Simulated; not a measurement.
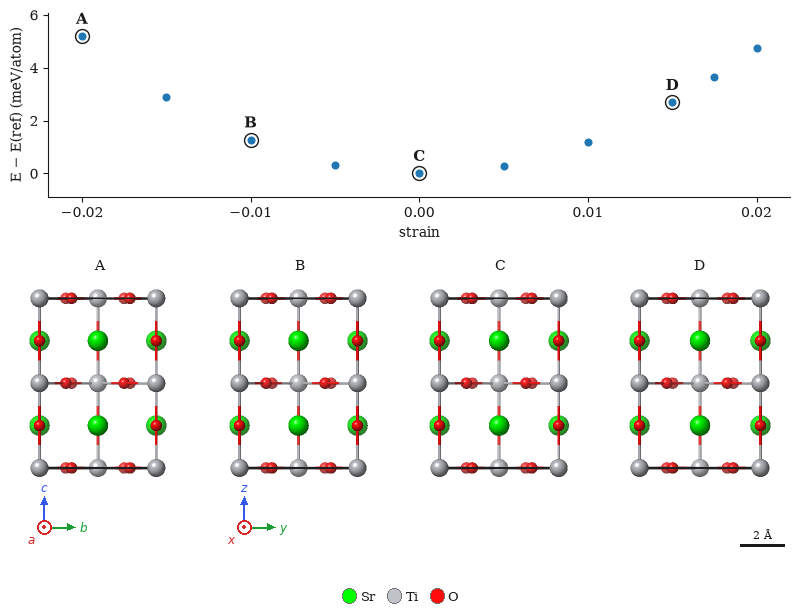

Energy scan for a crystal of SrTiO3 (I4/mcm), in which the cell is strained along y alone, with the atoms kept at their fractional coordinates. x, y and z are the Cartesian axes of the input. The lettered frames are marked on the plot. The picture is a ball-and-stick view of the conventional cell (2 times the calculation's cell), seen along the a axis. Lengths and directions refer to the drawn axes.

Level of theory: DFT PBEsol, scalar-relativistic, plane waves, PAW. (plane-wave cutoff 420 eV; k-point mesh 8 × 8 × 8; occupations gaussian; smearing width 0.05 eV; no spin polarisation). Energies (free energies at the smearing named) are counted from the relaxed crystal.

Q: What does the scan show?

A: The lowest computed point lies at the strain 0.00 (0.00 meV/atom). The curvature at zero strain, (1/V) d²E/dε², is about 340 GPa; it is C₂₂ with clamped ions. The distortion takes the space group from I4/mcm to Ibam. At the strain −0.02 the cell of the drawing goes b 5.487 → 5.377 Å.

Timing: 10 of the runs behind this (PBEsol single point; inputs of 10 atoms) took 31 to 51 s of wall time each (median 35 s), on 2 threads of Intel Xeon at 2.5 GHz (Skylake/Cascade Lake). The hosts were shared, so the times are rough. The program was a development build.
